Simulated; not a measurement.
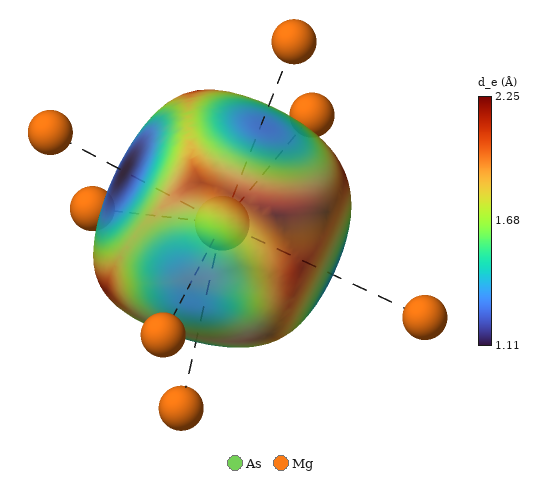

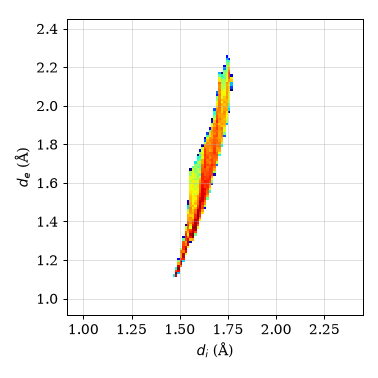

Hirshfeld surface computed for one As atom in Mg3As2 (P-3m1), coloured by d_e. Dashed lines lead to the closest neighbours outside. The second picture is its fingerprint plot, coloured by area on a logarithmic scale (blue little, red much).

The surface is where the fragment's share of the procrystal density (the sum of the densities of spherically averaged neutral Hartree-Fock atoms) equals one half. d_i and d_e are the distances from the surface to the nearest nucleus inside and outside.

The cell is taken from coordinates from a relaxation with DFT PBE+D3(BJ), scalar-relativistic, plane waves, PAW.

```cif
data_structure
_symmetry_space_group_name_H-M 'P 1'
_symmetry_Int_Tables_number 1
_cell_length_a 4.2302
_cell_length_b 4.2302
_cell_length_c 6.6341
_cell_angle_alpha 90.000
_cell_angle_beta 90.000
_cell_angle_gamma 120.000
_cell_volume 102.81
loop_
_atom_site_label
_atom_site_type_symbol
_atom_site_fract_x
_atom_site_fract_y
_atom_site_fract_z
_atom_site_occupancy
Mg1 Mg 0.00000 0.00000 0.00000 1
Mg2 Mg 0.33333 0.66667 0.64109 1
Mg3 Mg 0.66667 0.33333 0.35891 1
As1 As 0.33333 0.66667 0.22814 1
As2 As 0.66667 0.33333 0.77186 1
```

Question: What is the shortest distance from the fragment to an atom outside it?

Answer: As–Mg, 2.59 Å.

Question: How is the surface shared among contacts (nearest atom inside ··· nearest atom outside)?

Answer: As···Mg 100 %. The surface faces 7 neighbours with more than 2 % of its area each: 7 Mg.

Question: Give the size and shape of the surface.

Answer: It encloses about 17.9 Å³, has an area of about 34 Å² and a globularity of 0.99 (1 for a sphere).

Question: Where does the fingerprint reach closest to the origin?

Answer: The smallest d_i + d_e is about 2.6 Å, which belongs to the shortest contact, As···Mg at 2.59 Å; d_e runs from 1.11 to 2.25 Å.

Run time: the PBE+D3(BJ) cell relaxation behind this (5 atoms in its input) took 50 s of wall time on one thread of Arm Neoverse V1. Command: `dft run input.yaml --threads 1 --pin off --max-ram 2560MiB --backend cpu --events-out ev --progress --plain --runs-dir out`. The host was shared, and the program was a development build.
